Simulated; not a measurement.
## Electronic structure of TiGa$_{15}$P$_{16}$ (cell with a defect) in real space

```
Ti Ga P
1.0
    -5.45162    5.45162   -5.45162
     5.45162   -5.45162   -5.45162
    -5.45162   -5.45162    5.45162
Ti Ga P
1 15 16
Direct
  0.24952 0.75037 0.99989
  0.99948 0.75041 0.25037
  0.74955 0.75033 0.49983
  0.50153 0.49842 0.00045
  0.50004 0.75035 0.74973
  0.25022 0.49853 0.25175
  0.99769 0.49905 0.49601
  0.74960 0.25036 0.99985
  0.74578 0.49909 0.74790
  0.49965 0.25099 0.24996
  0.24956 0.25034 0.49986
  0.99707 0.00174 0.99926
  0.99906 0.24974 0.74933
  0.75337 0.00224 0.25233
  0.50213 0.00230 0.50371
  0.24896 0.00165 0.74737
  0.50672 0.00527 0.25698
  0.25006 0.00118 0.49867
  0.99903 0.00039 0.74932
  0.75016 0.75035 0.25035
  0.74832 0.00115 0.00029
  0.50008 0.75037 0.50042
  0.24731 0.75032 0.74276
  0.99924 0.49958 0.24779
  0.99242 0.75045 0.99762
  0.74901 0.50028 0.49925
  0.49755 0.49955 0.74949
  0.24912 0.24875 0.25024
  0.25186 0.49549 0.00200
  0.00159 0.25204 0.50108
  0.75082 0.25208 0.75189
  0.49996 0.24864 0.99940
```

Spin-polarised.

Method: DFT r2SCAN, scalar-relativistic, plane waves, PAW.

In a PAW calculation such maps are meaningful between the atoms, not at the nuclei.

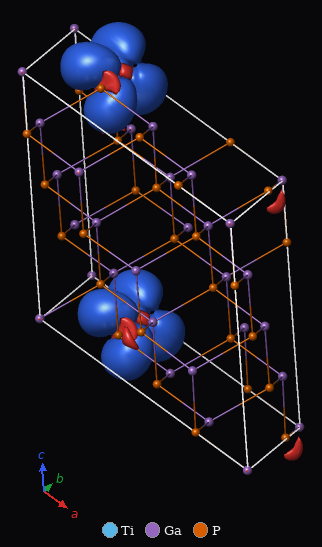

Figure 1. Isosurfaces of the spin density at +0.008 (blue) and −0.008 e/Å³ (red), seen slightly off an axis. Sticks mark near contacts.

> Describe the spin distribution.

The largest spin moments sit on Ti: +0.7 μB in one cell of 32 atoms: a single local moment. The cell of the calculation (32 atoms) carries 1.0 μB of net spin moment.

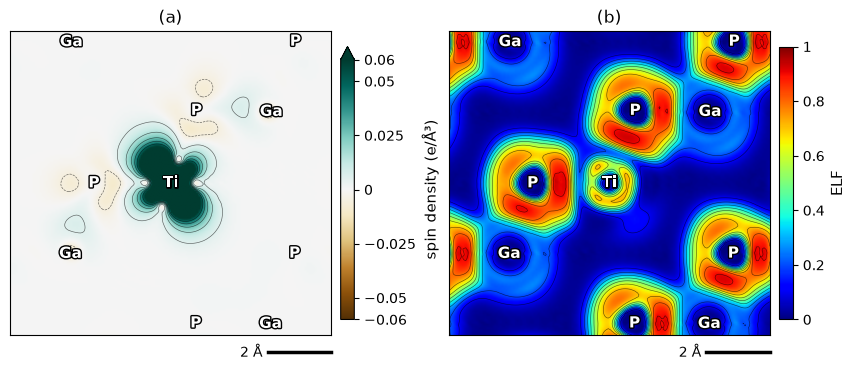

Figure 2. (a) spin density; (b) ELF on the (11̄0) plane of the calculation cell.

> What does the map show?

The plane passes through Ti, Ga and P nuclei.
Ga–P (2.35 Å): the ELF peaks at about 0.90 in the valence shell of P, 0.9 Å from its nucleus, and is about 0.80 at the midpoint.
Ti–P (2.42 Å): the ELF peaks at about 0.95 in the valence shell of P, 0.8 Å from its nucleus, and is about 0.70 at the midpoint.
The features right at Ti lie inside the PAW spheres, where the map follows smoothed inner orbitals and isn't to be read closely.

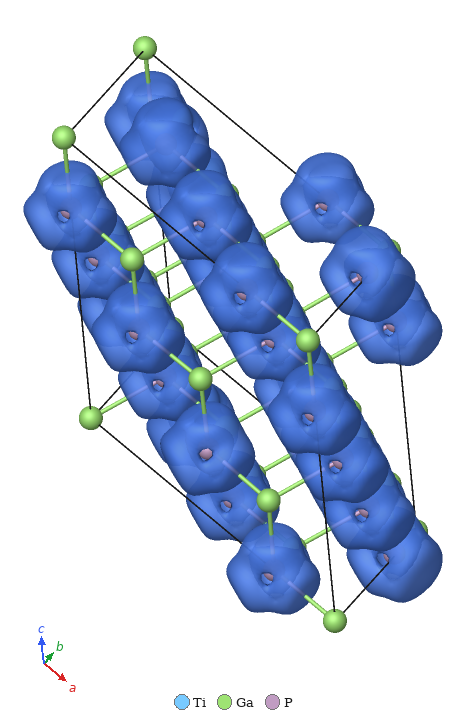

Figure 3. Isosurface of the ELF at 0.7 (blue), seen slightly off an axis. Only the valence region is drawn (cores and ρ < 0.01 e/Å³ removed). Sticks mark near contacts.

> Identify the bonds, lone pairs and shells in this picture.

At this value the surface marks out 16 regions on P in which the atom's valence shell and bonds are merged, counted in one cell of 32 atoms. Any copies at cell faces, edges or corners count once.

> Does the calculation give a band gap?

It is gapped, with a Kohn–Sham gap of 0.38 eV at the computed k-points (the band edges may lie off the mesh, which would make the gap smaller).

Timing: the r2SCAN relaxation behind this (32 atoms in its input) needed 9.9 min of wall time on 8 threads of Intel Xeon at 2.5 GHz (Skylake/Cascade Lake), with a peak memory of 5.8 GiB. Command: `dft run input.yaml --threads 8 --pin off --max-ram 20480MiB --backend cpu --events-out ev --progress --plain --runs-dir out`. The host was shared with other jobs. The program was a development build.
